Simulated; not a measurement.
# MnH2O2 (P3m1): equation of state

Aim: energy against volume of MnH2O2 in PBE, for its equilibrium volume and stiffness.

Program: an electronic-structure code. These are calculated values, not measurements. Logs are shortened: lines on timing, memory, paths and dates and some standing lists are left out, and cuts for length are marked.

**1. Starting point**

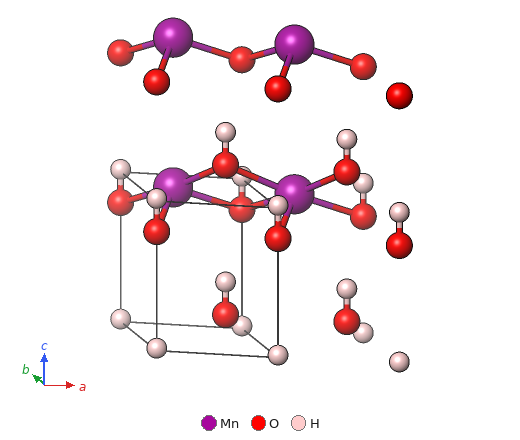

The structure, seen slightly off an axis (manganese purple, oxygen red, hydrogen pink).

The cell comes from a database or a generator and needn't be the stable form of this composition.

**2. Single point, PBE, collinear spin, ferromagnetic start, 9.46 Å³/atom (volume scaled by 0.94)**

Input file input.yaml:

```yaml
crystal:
  lattice:
    - [3.5331348518, 0.0, 0.0]
    - [-1.766567426, 3.0597845367, 0.0]
    - [0.0, 0.0, 4.3763371854]
  atoms:
    - { symbol: Mn, position: [0.3333333333, 0.6666666667, 0.977243], spin: 4.0 }
    - { symbol: O, position: [0.6666666667, 0.3333333333, 0.206939] }
    - { symbol: O, position: [0.0, 0.0, 0.795794] }
    - { symbol: H, position: [0.6666666667, 0.3333333333, 0.425462] }
    - { symbol: H, position: [0.0, 0.0, 0.017037] }
hamiltonian:
  xc: pbe
  pseudopotentials: { kind: paw }
magnetization:
  spin_polarized: true
kpoints:
  mp_grid: { grid: [9, 9, 6] }
scf:
  occupations: { method: fermi_dirac, width: 0.05 }
output:
  forces: true
  stress: true
  eigenvalues: true
```

Potentials or basis: built-in PAW.

Run with:

```bash
dft run input.yaml --threads 2 --pin off --max-ram 5120MiB --backend cpu --events-out ev --progress --plain --runs-dir out
```

What it wrote:

```text
Warning: RAYON_NUM_THREADS=2 ignored (pool sized by the plan → 2); use --threads N
Engine: dft, x86_64-unknown-linux-gnu
Pseudopotentials: kind: paw
Pseudopotential: Mn, paw, valence charge 15, recommended cutoff 420 eV (normal), Mn.paw
Pseudopotential: O, paw, valence charge 6, recommended cutoff 420 eV (normal), O.paw
Pseudopotential: H, paw, valence charge 1, recommended cutoff 420 eV (normal), H.paw
Functional definition: PBE
  parameter kappa = 0.804
  parameter beta = 0.06672455060314922
  exchange = pbe_x(kappa = kappa, mu = beta*pi^2/3)
  correlation = pbe_c(beta = beta)
Crystal: 5 atoms, lattice volume = 47.311 Å³
Basis set: ecut = 420 eV, 921 PW (Γ), exchange–correlation on 48×48×60 points (8 copies of the dense FFT grid, shifted against one another)
Bands: 22, of which v1, the nominal top of the filled ones, is band 15 counted from 1 (14 counted from 0)
Symmetry: 6 space group operations
Space group: P3m1 (ITA 156), of the structure as read, at distance tolerance 3.6e-5 Å
Magnetic group: BNS 156.49 (UNI 1279), of the structure as read, at distance tolerance 3.6e-5 Å
k-points: 62 of 486 (time reversal used)
Non-local potential: Mn, projectors of the file, l = 0: 3, l = 1: 2, l = 2: 3, l = 3: 1
Non-local potential: O, projectors of the file, l = 0: 2, l = 1: 2, l = 2: 1
Non-local potential: H, projectors of the file, l = 0: 2, l = 1: 1
PAW form: soft (Blöchl's): semilocal exchange-correlation on the pseudo side does not see the compensation charge
PAW one-centre angular grid: Mn, 590 points (default); XC on 64 Gauss nodes
PAW one-centre angular grid: O, 110 points (default); XC on 64 Gauss nodes
PAW one-centre angular grid: H, 110 points (default); XC on 64 Gauss nodes
Initial density: superposition of atomic densities (chi_scale 0.1, normalization cell, long waves kept (reshape's long-wave potential 0.06 eV rms))
Starting moments: Σ|m| = 4 μB on 1 of 5 sites
Initial wavefunctions: pseudopotential atomic-orbital guess
Functional: x = pbe(κ = 0.804, μ = 0.2195149727645171), c = pbe(β = 0.06672455060314922)
SCF iter   1: F=—  HF=-5067.996037 eV  |F-HF|=—  |Δ(HF+E_count)|=         —  Δρ=1.45e-1 (↑1.45e-1 ↓5.60e-2)  dr2=1.62e1  dr2_m=1.26e0  M=4.805 μB ∫|m|=4.805 μB  β_m=0.30  ethr=3.10e-3  ⟨swp⟩=5.8  Hψ=11878  notcnv=0
Mixer restart at iter 1: flushing history
preconditioner: auto → Kerker (q_TF=auto, 2.515 Å⁻¹)  [metal: Δε(μ)=0.057 eV  Ē_g=13.061 eV  σ=0.050 eV  W_gap=0.27  n_scr=20 (ndim 8)  ℏωp=24.7 eV  f_vac=0.003  D(μ)=2.68/eV (n_scr^D=22)]
spin=Collinear: Kerker preconditioning applied to the charge; magnetization (m = ρ↑ − ρ↓) channel mixes plain (no charge-response kernel on spin).
SCF iter   2: F=—  HF=-5066.206331 eV  |F-HF|=—  |Δ(HF+E_count)|=    1.79e0  Δρ=8.46e-2 (↑8.46e-2 ↓2.36e-2)  dr2=4.51e0  dr2_m=8.12e-1  M=5.000 μB ∫|m|=5.000 μB  β_m=0.44  ethr=3.10e-3  ⟨swp⟩=2.9  Hψ=6592  notcnv=0  defer=170
preconditioner: auto → Resta (q_TF=auto, 2.515 Å⁻¹)  ε∞=4.4  [insulator: Δε(μ)=0.998 eV  Ē_g=13.388 eV  σ=0.050 eV  W_gap=1.00  n_scr=20 (ndim 8)  ℏωp=24.7 eV  f_vac=0.000  D(μ)=0.00/eV (n_scr^D=0)  ε∞_Penn≈4.4]
spin=Collinear: Resta preconditioning applied to the charge; magnetization (m = ρ↑ − ρ↓) channel mixes plain (no charge-response kernel on spin).
SCF iter   3: F=—  HF=-5065.180033 eV  |F-HF|=—  |Δ(HF+E_count)|=    1.03e0  Δρ=2.45e-2 (↑2.45e-2 ↓1.56e-2)  dr2=9.46e-1  dr2_m=4.81e-2  M=5.000 μB ∫|m|=5.001 μB  β_m=0.52  ethr=3.10e-3  ⟨swp⟩=2.6  Hψ=6377  notcnv=0  defer=173
SCF iter   4: F=—  HF=-5064.920809 eV  |F-HF|=—  |Δ(HF+E_count)|=   2.59e-1  Δρ=8.51e-3 (↑8.51e-3 ↓6.88e-3)  dr2=1.35e-1  dr2_m=2.93e-3  M=5.000 μB ∫|m|=5.001 μB  β_m=0.68  ethr=3.10e-3  ⟨swp⟩=2.2  Hψ=4417  notcnv=0  defer=172
SCF iter   5: F=—  HF=-5064.923777 eV  |F-HF|=—  |Δ(HF+E_count)|=         —  Δρ=5.31e-3 (↑5.31e-3 ↓3.71e-3)  dr2=2.37e-2  dr2_m=1.11e-3  M=5.000 μB ∫|m|=5.002 μB  β_m=0.68  ethr=4.65e-4  ⟨swp⟩=2.5  Hψ=4956  notcnv=0  defer=172
Mixer restart at iter 5: flushing history
SCF iter   6: F=—  HF=-5064.930269 eV  |F-HF|=—  |Δ(HF+E_count)|=   6.49e-3  Δρ=1.74e-3 (↑1.74e-3 ↓1.36e-3)  dr2=4.23e-3  dr2_m=3.86e-4  M=5.000 μB ∫|m|=5.002 μB  β_m=0.74  ethr=8.17e-5  ⟨swp⟩=2.4  Hψ=5301  notcnv=0  defer=172
SCF iter   7: F=—  HF=-5064.932382 eV  |F-HF|=—  |Δ(HF+E_count)|=   2.11e-3  Δρ=1.18e-3 (↑1.18e-3 ↓9.14e-4)  dr2=1.71e-3  dr2_m=5.70e-5  M=5.000 μB ∫|m|=5.002 μB  β_m=0.81  ethr=1.46e-5  ⟨swp⟩=2.3  Hψ=4952  notcnv=0  defer=172
SCF iter   8: F=—  HF=-5064.933563 eV  |F-HF|=—  |Δ(HF+E_count)|=   1.18e-3  Δρ=2.98e-4 (↑2.98e-4 ↓2.04e-4)  dr2=1.28e-4  dr2_m=2.46e-6  M=5.000 μB ∫|m|=5.001 μB  β_m=0.91  ethr=5.90e-6  ⟨swp⟩=2.1  Hψ=4686  notcnv=0  defer=172
SCF iter   9: F=—  HF=-5064.933671 eV  |F-HF|=—  |Δ(HF+E_count)|=   1.08e-4  Δρ=1.16e-4 (↑1.16e-4 ↓1.10e-4)  dr2=1.90e-5  dr2_m=2.86e-7  M=5.000 μB ∫|m|=5.001 μB  β_m=0.85  ethr=4.41e-7  ⟨swp⟩=2.0  Hψ=3876  notcnv=0  defer=172
SCF iter  10: F=—  HF=-5064.933699 eV  |F-HF|=—  |Δ(HF+E_count)|=   2.86e-5  Δρ=5.45e-5 (↑5.45e-5 ↓1.96e-5)  dr2=1.41e-6  dr2_m=2.07e-7  M=5.000 μB ∫|m|=5.001 μB  β_m=0.93  ethr=6.56e-8  ⟨swp⟩=2.0  Hψ=4028  notcnv=0  defer=172
SCF iter  11: F=—  HF=-5064.933700 eV  |F-HF|=—  |Δ(HF+E_count)|=   6.81e-7  Δρ=5.44e-6 (↑5.44e-6 ↓5.03e-6)  dr2=8.30e-8  dr2_m=4.39e-10  M=5.000 μB ∫|m|=5.001 μB  β_m=0.96  ethr=4.86e-9  ⟨swp⟩=2.6  Hψ=4243  notcnv=0  defer=172
SCF iter  12: F=-5064.933700 eV  HF=-5064.933700 eV  |F-HF|=1.42e-9  |Δ(HF+E_count)|=   1.24e-7  Δρ=3.19e-6 (↑3.19e-6 ↓2.11e-6)  dr2=8.87e-9  dr2_m=2.55e-10  M=5.000 μB ∫|m|=5.001 μB  ethr=2.86e-10  ⟨swp⟩=8.2  Hψ=13099  notcnv=0
SCF 1 converged in 12 iterations: F = -5064.933700 eV  dr2 = 8.87e-9
SCF converged after 12 iterations
Magnetization: 5.0000 μB (17.0000 up, 12.0000 down)
Absolute magnetization: 5.0015 μB (∫|ρ↑−ρ↓|, with the PAW one-centre terms)
Spin contamination: 0.0051 ħ² per cell (⟨S²⟩ above its minimum at these occupations)
Per-site moments (μB) at R_I (Å): [(4.036051014181434, 0.8445017374672263), (0.041953881612460886, 0.3944862614406302), (0.05291432177839576, 0.3993965117626489), (0.0026717265284889827, 0.3944862614406302), (0.0010839411971530497, 0.3993965117626489)]
Free energy (F): -5064.933700 eV
Harris-Foulkes:  -5064.933700 eV  (|F-HF|=1.42e-9)
Internal energy: -5064.933696 eV  (E = F + TS)
E sigma→0 (E₀):  -5064.933698 eV
Entropy (-TS):   -0.000004 eV (-0.001 meV/atom)
Fermi energy:    7.058211 eV
--- Per-component energies (eV) ---
  E_band       = -409.245716
  E_kinetic    = 678.602624
  E_local      = -3578.864015  (includes V_loc(G=0)·N_el)
  E_nonlocal   = 355.477544
  E_hartree    = 1436.470414
  E_xc         = -275.751900
  E_vxc        = -352.261937  (∫ρ·V_xc dr)
  E_paw        = -1626.507355  (= ΣΔE_a)
  E_vpaw       = -385.139218  (= ΣTr[D̂ρ^β])
  E_aug_tail   = 0.002303  (compensation charges beyond the density's cutoff)
  E_ewald      = -2054.363313
  E_smearing   = -0.000004  (= −TS)
  E_closure    = 0.000000  (closes the sum)
  Σ components = -5064.933700   (vs F -5064.933700, Δ=0.00e0)
--- Forces (eV/Å), atoms counted from 1 ---
  atom   1  Mn     0.00000000     0.00000000    -0.09251522
  atom   2  O     -0.00000000     0.00000000    -0.66812955
  atom   3  O      0.00000000     0.00000000    -1.03979492
  atom   4  H     -0.00000000    -0.00000000     0.86259592
  atom   5  H     -0.00000000    -0.00000000     0.93781957
  max |Σ_I F_I| component: 2.42e-5 eV/Å
--- Stress (GPa, compression-positive) ---
        4.278173      -0.000000       0.000000
       -0.000000       4.278173      -0.000000
        0.000000      -0.000000       8.612992
  P = ⅓ Tr σ = 5.7231 GPa (57.231 kbar)
--- Band table (eV; the first three rows and the last of 124) ---
  k-point 0 ↑: bands = ["-74.8336", "-43.6711", "-43.5639", "-43.5639", "-14.6703", "-13.1369", "-2.1096", "0.3963", "0.7815", "0.7815", "3.3866", "3.3866", "4.0736", "4.0736", "4.2578", "6.5313", "6.5313", "7.3725", "11.2379", "16.3616", "17.4864", "17.4864"]
  k-point 1 ↑: bands = ["-74.8336", "-43.6712", "-43.5639", "-43.5639", "-14.6341", "-13.1831", "-1.9995", "0.1604", "0.7965", "0.7965", "3.3572", "3.3572", "4.0686", "4.0686", "4.2836", "6.5534", "6.5534", "7.7515", "11.2513", "15.7658", "17.4838", "17.4838"]
  k-point 2 ↑: bands = ["-74.8336", "-43.6713", "-43.5639", "-43.5639", "-14.5542", "-13.2828", "-1.6913", "-0.3728", "0.8276", "0.8276", "3.2998", "3.2998", "4.0567", "4.0567", "4.3319", "6.5976", "6.5976", "8.7180", "10.9394", "15.0759", "17.5015", "17.5015"]
  k-point 61 ↓: bands = ["-69.8739", "-38.8252", "-38.7090", "-38.7050", "-13.8595", "-13.2588", "-1.1898", "-1.1498", "1.3394", "2.4529", "2.8830", "2.8900", "8.4527", "8.5388", "8.7872", "9.3570", "9.4842", "13.4566", "14.1126", "14.5634", "15.3634", "16.4484"]
```

Wall time 17 s (2 threads of Intel Xeon at 2.50GHz (Skylake/Cascade Lake), shared host); peak memory 0.45 GiB.

What came out:

```
Free energy            : -5064.9337 eV
Pressure               : 5.7 GPa
Largest force          : 1.040 eV/Å
Band gap on the k mesh : 0.75 eV, indirect (least direct gap 0.84 eV)
Net moment             : 5.00 μB per cell
Absolute moment        : 5.00 μB per cell
Site moments           : Mn +4.04; O +0.04, +0.05; H +0.00 μB
```

Caveat: odd divisions of the mesh miss points on the zone boundary, where band edges often lie, so the gap on the mesh can be too wide; the pressure holds a Pulay correction of +0.7 GPa for the finite cutoff; a cell with one magnetic atom can't hold antiferromagnetic order, which such compounds often take.

**3. Single point, PBE, collinear spin, ferromagnetic start, 9.66 Å³/atom (volume scaled by 0.96)**

input.yaml: that of step 2 with these lines changed.

```diff
@@ -2,5 +2,5 @@
   lattice:
-    - [3.5331348518, 0.0, 0.0]
-    - [-1.766567426, 3.0597845367, 0.0]
-    - [0.0, 0.0, 4.3763371854]
+    - [3.5580169029, 0.0, 0.0]
+    - [-1.7790084515, 3.0813330251, 0.0]
+    - [0.0, 0.0, 4.4071574768]
   atoms:
```

Potentials or basis: built-in PAW.

Run with:

```bash
dft run input.yaml --threads 2 --pin off --max-ram 5120MiB --backend cpu --events-out ev --progress --plain --runs-dir out
```

Wall time 18 s (2 threads of Intel Xeon at 2.50GHz (Skylake/Cascade Lake), shared host); peak memory 0.46 GiB.

It converged, with:

```
Free energy            : -5064.9620 eV
Pressure               : 3.3 GPa
Largest force          : 0.633 eV/Å
Band gap on the k mesh : 0.76 eV, indirect (least direct gap 0.84 eV)
Net moment             : 5.00 μB per cell
Absolute moment        : 5.00 μB per cell
Site moments           : Mn +4.06; O +0.04, +0.05; H +0.00 μB
```

Caveat: odd divisions of the mesh miss points on the zone boundary, where band edges often lie, so the gap on the mesh can be too wide; the pressure holds a Pulay correction of +0.7 GPa for the finite cutoff; a cell with one magnetic atom can't hold antiferromagnetic order, which such compounds often take.

**4. Single point, PBE, collinear spin, ferromagnetic start, 9.86 Å³/atom (volume scaled by 0.98)**

input.yaml: that of step 3 with these lines changed.

```diff
@@ -2,5 +2,5 @@
   lattice:
-    - [3.5580169029, 0.0, 0.0]
-    - [-1.7790084515, 3.0813330251, 0.0]
-    - [0.0, 0.0, 4.4071574768]
+    - [3.582555726, 0.0, 0.0]
+    - [-1.791277863, 3.1025842692, 0.0]
+    - [0.0, 0.0, 4.4375526268]
   atoms:
```

Run with:

```bash
dft run input.yaml --threads 2 --pin off --max-ram 5120MiB --backend cpu --events-out ev --progress --plain --runs-dir out
```

It took 17 s on 2 threads of Intel Xeon at 2.50GHz (Skylake/Cascade Lake), shared host; peak memory 0.46 GiB.

It converged, with:

- Free energy: -5064.9755 eV
- Pressure: 1.1 GPa
- Largest force: 0.345 eV/Å
- Band gap on the k mesh: 0.77 eV, indirect (least direct gap 0.85 eV)
- Net moment: 5.00 μB per cell
- Absolute moment: 5.00 μB per cell
- Site moments: Mn +4.07; O +0.04, +0.05; H +0.00 μB

Caveat: odd divisions of the mesh miss points on the zone boundary, where band edges often lie, so the gap on the mesh can be too wide; the pressure holds a Pulay correction of +0.7 GPa for the finite cutoff; a cell with one magnetic atom can't hold antiferromagnetic order, which such compounds often take.

**5. Single point, PBE, collinear spin, ferromagnetic start, 10.07 Å³/atom**

input.yaml: that of step 4 with these lines changed.

```diff
@@ -2,5 +2,5 @@
   lattice:
-    - [3.582555726, 0.0, 0.0]
-    - [-1.791277863, 3.1025842692, 0.0]
-    - [0.0, 0.0, 4.4375526268]
+    - [3.6067629179, 0.0, 0.0]
+    - [-1.803381459, 3.1235483124, 0.0]
+    - [0.0, 0.0, 4.467537]
   atoms:
@@ -24 +24,5 @@
   eigenvalues: true
+  write_density: true
+  write_potential: true
+  elf: true
+  volumetric_format: npy
```

Run with:

```bash
dft run input.yaml --threads 2 --pin off --max-ram 5120MiB --backend cpu --events-out ev --progress --plain --runs-dir out
```

It took 22 s on 2 threads of Intel Xeon at 2.50GHz (Skylake/Cascade Lake), shared host; peak memory 0.48 GiB.

The run converged. Its results:

* Free energy: -5064.9762 eV
* Pressure: -0.9 GPa
* Largest force: 0.147 eV/Å
* Band gap on the k mesh: 0.77 eV, indirect (least direct gap 0.85 eV)
* Net moment: 5.00 μB per cell
* Absolute moment: 5.00 μB per cell
* Site moments: Mn +4.09; O +0.04, +0.05; H +0.00 μB

Caveat: odd divisions of the mesh miss points on the zone boundary, where band edges often lie, so the gap on the mesh can be too wide; the pressure holds a Pulay correction of +0.7 GPa for the finite cutoff; a cell with one magnetic atom can't hold antiferromagnetic order, which such compounds often take.

**6. Single point, PBE, collinear spin, ferromagnetic start, 10.27 Å³/atom (volume scaled by 1.02)**

input.yaml: that of step 5 with these lines changed.

```diff
@@ -2,5 +2,5 @@
   lattice:
-    - [3.6067629179, 0.0, 0.0]
-    - [-1.803381459, 3.1235483124, 0.0]
-    - [0.0, 0.0, 4.467537]
+    - [3.6306494612, 0.0, 0.0]
+    - [-1.8153247306, 3.1442346657, 0.0]
+    - [0.0, 0.0, 4.4971242]
   atoms:
@@ -24,5 +24 @@
   eigenvalues: true
-  write_density: true
-  write_potential: true
-  elf: true
-  volumetric_format: npy
```

Potentials or basis: built-in PAW.

Run with:

```bash
dft run input.yaml --threads 2 --pin off --max-ram 5120MiB --backend cpu --events-out ev --progress --plain --runs-dir out
```

Wall time 18 s (2 threads of Intel Xeon at 2.50GHz (Skylake/Cascade Lake), shared host); peak memory 0.47 GiB.

It converged, with:

```yaml
Free_energy: -5064.9649 eV
Pressure: -2.7 GPa
Largest_force: 0.496 eV/Å
Band_gap_on_the_k_mesh: 0.78 eV, indirect (least direct gap 0.86 eV)
Net_moment: 5.00 μB per cell
Absolute_moment: 5.00 μB per cell
Site_moments: Mn +4.11; O +0.04, +0.05; H +0.00 μB
```

Caveat: odd divisions of the mesh miss points on the zone boundary, where band edges often lie, so the gap on the mesh can be too wide; the pressure holds a Pulay correction of +0.6 GPa for the finite cutoff; a cell with one magnetic atom can't hold antiferromagnetic order, which such compounds often take.

**7. Single point, PBE, collinear spin, ferromagnetic start, 10.47 Å³/atom (volume scaled by 1.04)**

input.yaml: that of step 6 with these lines changed.

```diff
@@ -2,5 +2,5 @@
   lattice:
-    - [3.6306494612, 0.0, 0.0]
-    - [-1.8153247306, 3.1442346657, 0.0]
-    - [0.0, 0.0, 4.4971242]
+    - [3.6542257676, 0.0, 0.0]
+    - [-1.8271128839, 3.164652346, 0.0]
+    - [0.0, 0.0, 4.5263271235]
   atoms:
```

Run with:

```bash
dft run input.yaml --threads 2 --pin off --max-ram 5120MiB --backend cpu --events-out ev --progress --plain --runs-dir out
```

Run time: 21 s. Hardware: 2 threads of Intel Xeon at 2.50GHz (Skylake/Cascade Lake), shared host; peak memory 0.47 GiB.

The run converged. Its results:

| Item | Value |
| --- | --- |
| Free energy | -5064.9429 eV |
| Pressure | -4.3 GPa |
| Largest force | 0.823 eV/Å |
| Band gap on the k mesh | 0.79 eV, indirect (least direct gap 0.86 eV) |
| Net moment | 5.00 μB per cell |
| Absolute moment | 5.00 μB per cell |
| Site moments | Mn +4.13; O +0.04, +0.05; H +0.00 μB |

Caveat: odd divisions of the mesh miss points on the zone boundary, where band edges often lie, so the gap on the mesh can be too wide; the pressure holds a Pulay correction of +0.6 GPa for the finite cutoff; a cell with one magnetic atom can't hold antiferromagnetic order, which such compounds often take.

(Part 1 of 2 ends here.)
